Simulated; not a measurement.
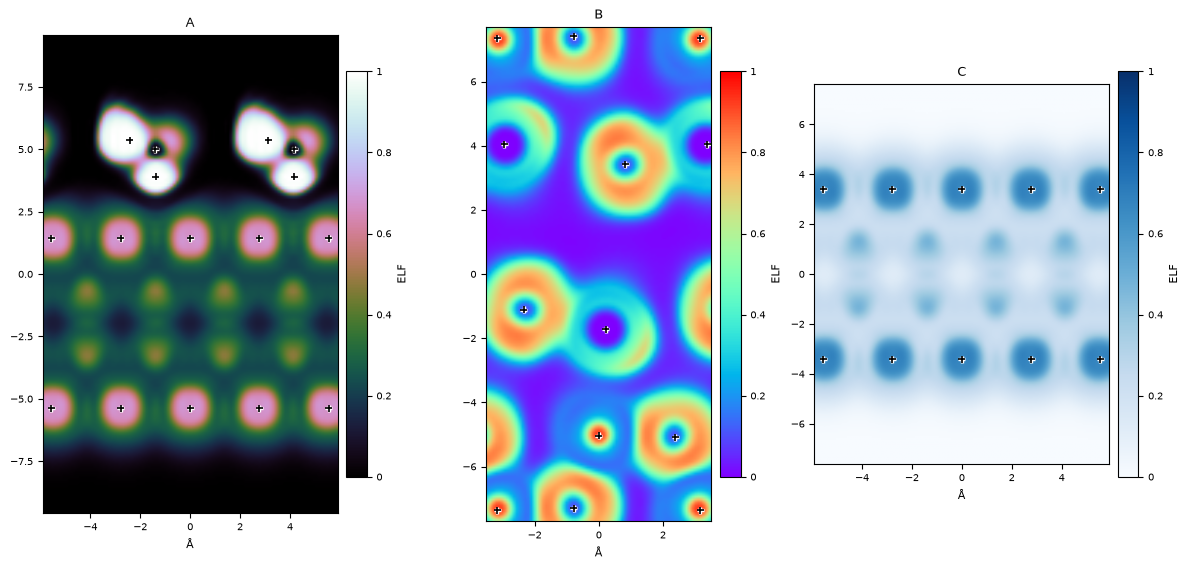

The electron localisation function of 3 systems, each on a plane through atoms (crosses mark nuclei in the plane).

Level of theory: DFT PBE+D3(BJ), scalar-relativistic, plane waves, PAW.

System 1: H₄Pt₁₆C (slab), the (010) plane of the calculation cell, a cut from vacuum to vacuum. 

System 2: CuSbSe₂, the (010) plane of the conventional cell. Space group Pnma; a cell that goes back to a database of computed crystals (as listed there, or changed since), not necessarily the ambient phase; computed without spin polarisation.

```yaml
crystal:
  lattice:
    - [6.32576, 0.00000, 0.00000]
    - [0.00000, 3.97180, 0.00000]
    - [0.00000, 0.00000, 14.71141]
  atoms:
    - { symbol: Cu, position: [0.24595, 0.75000, 0.67109] }
    - { symbol: Cu, position: [0.75405, 0.25000, 0.32891] }
    - { symbol: Cu, position: [0.74595, 0.75000, 0.82891] }
    - { symbol: Cu, position: [0.25405, 0.25000, 0.17109] }
    - { symbol: Sb, position: [0.28106, 0.75000, 0.44626] }
    - { symbol: Sb, position: [0.21894, 0.25000, 0.94626] }
    - { symbol: Sb, position: [0.78106, 0.75000, 0.05374] }
    - { symbol: Sb, position: [0.71894, 0.25000, 0.55374] }
    - { symbol: Se, position: [0.87803, 0.25000, 0.17490] }
    - { symbol: Se, position: [0.87731, 0.75000, 0.40408] }
    - { symbol: Se, position: [0.12197, 0.75000, 0.82510] }
    - { symbol: Se, position: [0.37803, 0.25000, 0.32510] }
    - { symbol: Se, position: [0.37731, 0.75000, 0.09592] }
    - { symbol: Se, position: [0.12269, 0.25000, 0.59592] }
    - { symbol: Se, position: [0.62269, 0.25000, 0.90408] }
    - { symbol: Se, position: [0.62197, 0.75000, 0.67490] }
```

System 3: Pt (slab), the (100) plane of the calculation cell, a cut from vacuum to vacuum. 

```yaml
crystal:
  lattice:
    - [5.55589, 0.00000, 0.00000]
    - [-2.77794, 4.81154, 0.00000]
    - [0.00000, 0.00000, 23.80455]
  atoms:
    - { symbol: Pt, position: [0.33333, 0.16667, 0.35707] }
    - { symbol: Pt, position: [0.33333, 0.66667, 0.35707] }
    - { symbol: Pt, position: [0.83333, 0.16667, 0.35707] }
    - { symbol: Pt, position: [0.83333, 0.66667, 0.35707] }
    - { symbol: Pt, position: [0.66667, 0.33333, 0.45236] }
    - { symbol: Pt, position: [0.66667, 0.83333, 0.45236] }
    - { symbol: Pt, position: [0.16667, 0.33333, 0.45236] }
    - { symbol: Pt, position: [0.16667, 0.83333, 0.45236] }
    - { symbol: Pt, position: [0.00000, 0.50000, 0.54700] }
    - { symbol: Pt, position: [0.00000, 0.00000, 0.54700] }
    - { symbol: Pt, position: [0.50000, 0.50000, 0.54700] }
    - { symbol: Pt, position: [0.50000, 0.00000, 0.54700] }
    - { symbol: Pt, position: [0.33333, 0.66667, 0.64337] }
    - { symbol: Pt, position: [0.33333, 0.16667, 0.64337] }
    - { symbol: Pt, position: [0.83333, 0.66667, 0.64337] }
    - { symbol: Pt, position: [0.83333, 0.16667, 0.64337] }
```

Question: Match each panel to its system.

Answer: Panel A is system 1, H₄Pt₁₆C: the plane holds Pt, H and C. C–H (1.10 Å): the ELF climbs to about 1 towards the hydrogen, as it does in any bond to H: an ordinary covalent bond to hydrogen. Panel B is system 2, CuSbSe₂: the plane holds Cu, Sb and Se. Cu–Se (2.38 Å): the ELF is about 0.50 at the midpoint. Panel C is system 3, Pt: the plane holds Pt. Pt–Pt (2.78 Å): the ELF is about 0.30 at the midpoint; no shared electron pair shows on this line.

Wall time of the runs: PBE+D3(BJ) relaxation (2 runs, 16 to 21 atoms), 51 s to 5.2 min each on 4 to 8 threads; PBE+D3(BJ) cell relaxation (16 atoms), 11 min on 8 threads. They ran on Intel Xeon Platinum 8488C (Sapphire Rapids) or Intel Xeon at 2.5 GHz (Skylake/Cascade Lake). Launch command of the longest: `dft run input.yaml --threads 8 --pin off --max-ram 22528MiB --backend cpu --events-out ev --progress --plain --runs-dir out`. The times give a sense of scale, and aren't a controlled comparison. The hosts were shared with other jobs. The program was a development build.
